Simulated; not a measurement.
# Na (I4/mmm): reference runs

Reference runs on Na: the cell as given and a disturbed copy.

Program: an electronic-structure code. These are calculated values, not measurements. Logs are shortened: lines on timing, memory, paths and dates and some standing lists are left out, and cuts for length are marked.

## Step 1: The crystal as given

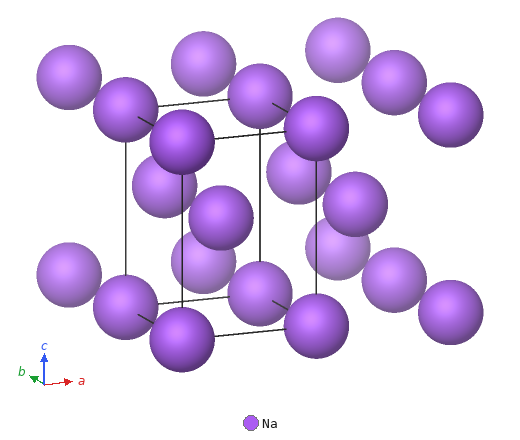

The structure, seen slightly off an axis (sodium purple).

This isn't the form of Na at room conditions, which is bcc.

## Step 2: Single point, PBE

File input.yaml:

```yaml
crystal:
  lattice:
    - [-1.88829108, 1.88829108, 2.63727668]
    - [1.88829108, -1.88829108, 2.63727668]
    - [1.88829108, 1.88829108, -2.63727668]
  atoms:
    - { symbol: Na, position: [0.0, 0.0, 0.0] }
kpoints:
  mp_grid: { grid: [10, 10, 10] }
scf:
  occupations: { method: fermi_dirac, width: 0.05 }
hamiltonian:
  xc: pbe
  pseudopotentials: { kind: all_electron, lapw: { basis_error: 0.001 } }
output:
  forces: true
  stress: true
  eigenvalues: true
  populations: true
```

Potentials or basis: all-electron LAPW, scalar-relativistic.

Run with:

```sh
dft run input.yaml --threads 1 --pin off --max-ram 3072MiB --backend cpu --events-out ev --progress --plain --runs-dir out
```

Log:

```text
Warning: RAYON_NUM_THREADS=1 ignored (pool sized by the plan → 1); use --threads N
Na: projections on atomic orbitals take those of the free atom 1s2 2s2 2p6 3s1, of charge +0.00 (hamiltonian.pseudopotentials.projection_atoms)
LAPW: plane waves up to 4.349 Å⁻¹, error target 1.0e-3 eV per atom; small_component_spin mean_spin; Na in spheres of 1.877 Å, 9 of its electrons in bands, Dirac shells [] (how accurate: hamiltonian.pseudopotentials.lapw.basis_error, Limitations)
Engine: dft, x86_64-unknown-linux-gnu
Pseudopotentials: kind: all_electron
Pseudopotential: Na, LAPW, valence charge 9, lapw/all_electron/scalar/gaussian/Na, Koelling and Harmon's equation, gaussian nucleus
Functional definition: PBE
  parameter kappa = 0.804
  parameter beta = 0.06672455060314922
  exchange = pbe_x(kappa = kappa, mu = beta*pi^2/3)
  correlation = pbe_c(beta = beta)
Crystal: 1 atoms, lattice volume = 37.614 Å³
Basis set: ecut = 72.07750296432191 eV, 59 PW (Γ), exchange–correlation at level 2
Bands: 9, of which v1, the nominal top of the filled ones, is band 5 counted from 1 (4 counted from 0)
Symmetry: 16 space group operations
Space group: I4/mmm (ITA 139), of the structure as read, at distance tolerance 3.4e-5 Å
k-points: 102 of 1000
Non-local potential: Na, projectors of the file, none
Initial density: superposition of atomic densities (chi_scale 0.1, normalization cell)
Initial wavefunctions: plane waves of lowest kinetic energy (no species holds an atomic orbital)
Functional: x = pbe(κ = 0.804, μ = 0.2195149727645171), c = pbe(β = 0.06672455060314922)
iter 1 solved again at ethr=1.86e-5 eV; its pass at ethr=1.00e-1 eV (dr2=1.67e-3 eV) is discarded
SCF iter   1: F=—  HF=-4420.076213 eV  |F-HF|=—  |Δ(HF+E_count)|=         —  Δρ=1.80e-3  dr2=1.67e-3  ethr=1.86e-5  ⟨swp⟩=4.0  Hψ=7573  notcnv=0
preconditioner: auto → none  [metal: Δε(μ)=0.035 eV  Ē_g=7.694 eV  σ=0.050 eV  W_gap=0.17  n_scr=8 (ndim 8)  ℏωp=6.1 eV  f_vac=0.000  D(μ)=0.72/eV (n_scr^D=0)  sad-step TF]
SCF iter   2: F=—  HF=-4420.075485 eV  |F-HF|=—  |Δ(HF+E_count)|=   7.28e-4  Δρ=1.23e-3  dr2=8.79e-4  ethr=1.86e-5  ⟨swp⟩=2.0  Hψ=2631  notcnv=0
iter 3 solved again at ethr=5.03e-7 eV; its pass at ethr=9.77e-6 eV (dr2=4.53e-5 eV) is discarded
SCF iter   3: F=—  HF=-4420.075638 eV  |F-HF|=—  |Δ(HF+E_count)|=   1.53e-4  Δρ=2.60e-4  dr2=4.52e-5  ethr=5.03e-7  ⟨swp⟩=2.0  Hψ=4426  notcnv=0
SCF iter   4: F=—  HF=-4420.075607 eV  |F-HF|=—  |Δ(HF+E_count)|=   3.06e-5  Δρ=8.35e-5  dr2=5.06e-6  ethr=5.03e-7  ⟨swp⟩=2.0  Hψ=2631  notcnv=0
SCF iter   5: F=-4420.075611 eV  HF=-4420.075611 eV  |F-HF|=3.52e-8  |Δ(HF+E_count)|=   3.53e-6  Δρ=8.24e-6  dr2=4.81e-8  ethr=5.63e-8  ⟨swp⟩=2.5  Hψ=2682  notcnv=0
SCF 1 converged in 5 iterations: F = -4420.075611 eV  dr2 = 4.81e-8
SCF converged after 5 iterations
Free energy (F): -4420.075611 eV
Harris-Foulkes:  -4420.075611 eV  (|F-HF|=3.52e-8)
Internal energy: -4420.070187 eV  (E = F + TS)
E sigma→0 (E₀):  -4420.072899 eV
Entropy (-TS):   -0.005424 eV (-5.424 meV/atom)
Fermi energy:    1.451611 eV
--- Per-component energies (eV) ---
  E_band       = -243.043339
  E_kinetic    = 4422.935322
  E_xc         = -390.674395
  E_electrostatic = -8452.331115  (all electrons and nuclei)
  E_smearing   = -0.005424  (= −TS)
  E_closure    = 0.000000  (closes the sum)
  E_atoms      = -4418.770368  (free atoms, spherical and without spin; not in F)
  Σ components = -4420.075611   (vs F -4420.075611, Δ=0.00e0)
  Basis errors (estimates in eV, not in F): energy 2.5e-4 per atom: plane waves 2.5e-4 (1.2e-4 summed), levels above the bands 1.7e-80, relativity 3.3e-10, radial functions 4.1e-6, core shells 2.9e-16; eigenvalues (radial functions only) 6.6e-5; not estimated: angular momenta, meshes, grids; target (lapw.basis_error) 1.0e-3; muffin-tin radii Na 1.877 Å
--- Forces (eV/Å), atoms counted from 1 ---
  atom   1  Na    -0.00000000     0.00000000    -0.00000000
  max |Σ_I F_I| component: 3.08e-33 eV/Å
--- Stress (GPa, compression-positive) ---
       -0.086455       0.000000       0.000000
        0.000000      -0.086455       0.000000
        0.000000       0.000000      -0.130824
  P = ⅓ Tr σ = -0.1012 GPa (-1.012 kbar)
--- Band table (eV; the first three rows and the last of 102) ---
  k-point 0: bands = ["-51.4735", "-23.3794", "-23.3793", "-23.3793", "-1.7120", "12.5253", "12.5253", "12.5682", "13.6287"]
  k-point 1: bands = ["-51.4733", "-23.3824", "-23.3806", "-23.3804", "-1.4946", "11.1129", "11.4644", "11.4897", "13.0519"]
  k-point 2: bands = ["-51.4727", "-23.3903", "-23.3837", "-23.3832", "-0.8477", "9.6750", "10.2448", "10.2621", "10.8149"]
  k-point 101: bands = ["-51.4712", "-23.4108", "-23.3919", "-23.3919", "3.3716", "3.9105", "7.6888", "8.5134", "8.5134"]
--- Löwdin populations: 1 site ---
  site symbol       q [e]
     0     Na     10.9566
  spilling = 0.003946 (of n_electrons = 11.000000)
```

populations.tsv:

```text
# site	symbol	l	j	q
# orbitals = lowdin
# n_electrons = 11.000000
# spilling = 0.003946
# projection_atom_Na: 1s2 2s2 2p6 3s1
0	Na	0_1S	-	1.999962
0	Na	0_2S	-	1.995737
0	Na	0_3S	-	0.961521
0	Na	1_2P	-	5.999371
```

It took 2.6 s on 1 thread of Intel Xeon Platinum 8375C at 2.90GHz (Ice Lake), shared host; peak memory 0.23 GiB.

Results:

```yaml
Free_energy: -4420.0756 eV
Pressure: -0.1 GPa
Band_gap_on_the_k_mesh: none (metal or under the smearing width)
```

Levels at points of the mesh, in eV from the Fermi level:
```tsv
k point	band 1	band 2	band 3	band 4	band 5	band 6	band 7	band 8	band 9
(0.00, 0.00, 0.00)	-52.93	-24.83	-24.83	-24.83	-3.16	11.07	11.07	11.12	12.18
(0.00, 0.00, -0.50)	-52.92	-24.86	-24.84	-24.84	1.79	2.34	6.35	7.19	7.20
(0.00, -0.50, 0.00)	-52.92	-24.86	-24.84	-24.84	0.63	1.03	10.05	10.21	11.06
(-0.50, -0.50, -0.50)	-52.92	-24.86	-24.84	-24.84	1.92	2.46	6.24	7.06	7.06
```

## Step 3: Single point, PBE (cell strained at random at fixed volume)

File input.yaml:

```yaml
crystal:
  lattice:
    - [-1.908256, 1.948366, 2.62269]
    - [1.855603, -1.925345, 2.568508]
    - [1.896895, 1.913985, -2.606208]
  atoms:
    - { symbol: Na, position: [-0.001983, -0.004979, -0.017024] }
kpoints:
  mp_grid: { grid: [10, 10, 10] }
scf:
  occupations: { method: fermi_dirac, width: 0.05 }
hamiltonian:
  xc: pbe
  pseudopotentials: { kind: all_electron, lapw: { basis_error: 0.001 } }
output:
  forces: true
  stress: true
  eigenvalues: true
  populations: true
```

Potentials or basis: all-electron LAPW, scalar-relativistic.

Run with:

```sh
dft run input.yaml --threads 1 --pin off --max-ram 3072MiB --backend cpu --events-out ev --progress --plain --runs-dir out
```

Run time: 10 s. Hardware: 1 thread of Intel Xeon Platinum 8375C at 2.90GHz (Ice Lake), shared host; peak memory 0.32 GiB.

Results (log left out):

```
Free energy            : -4420.0751 eV
Pressure               : -0.1 GPa
Band gap on the k mesh : none (metal or under the smearing width)
```

Stress tensor (GPa, compression positive):
```
 0.07  0.01  0.07
 0.01 -0.26 -0.06
 0.07 -0.06 -0.11
```

Levels at points of the mesh, in eV from the Fermi level:
| k point | band 2 | band 3 | band 4 | band 5 | band 6 | band 7 | band 8 | band 9 |
| --- | --- | --- | --- | --- | --- | --- | --- | --- |
| (0.00, 0.00, 0.00) | -24.85 | -24.85 | -24.85 | -3.18 | 10.74 | 11.05 | 11.45 | 11.98 |
| (0.00, 0.00, -0.50) | -24.88 | -24.86 | -24.86 | 1.73 | 2.27 | 6.37 | 7.02 | 7.47 |
| (0.00, -0.50, 0.00) | -24.88 | -24.85 | -24.85 | 0.75 | 1.19 | 9.59 | 10.19 | 10.47 |
| (0.00, -0.50, -0.50) | -24.88 | -24.85 | -24.85 | 0.59 | 0.97 | 10.01 | 10.36 | 10.88 |
| (-0.50, 0.00, 0.00) | -24.88 | -24.85 | -24.85 | 0.53 | 0.90 | 10.11 | 10.44 | 11.07 |
| (-0.50, 0.00, -0.50) | -24.88 | -24.85 | -24.85 | 0.62 | 1.02 | 9.70 | 10.50 | 10.75 |
| (-0.50, -0.50, 0.00) | -24.88 | -24.86 | -24.86 | 1.67 | 2.22 | 6.43 | 7.22 | 7.40 |
| (-0.50, -0.50, -0.50) | -24.88 | -24.86 | -24.86 | 2.07 | 2.60 | 6.06 | 6.58 | 7.19 |
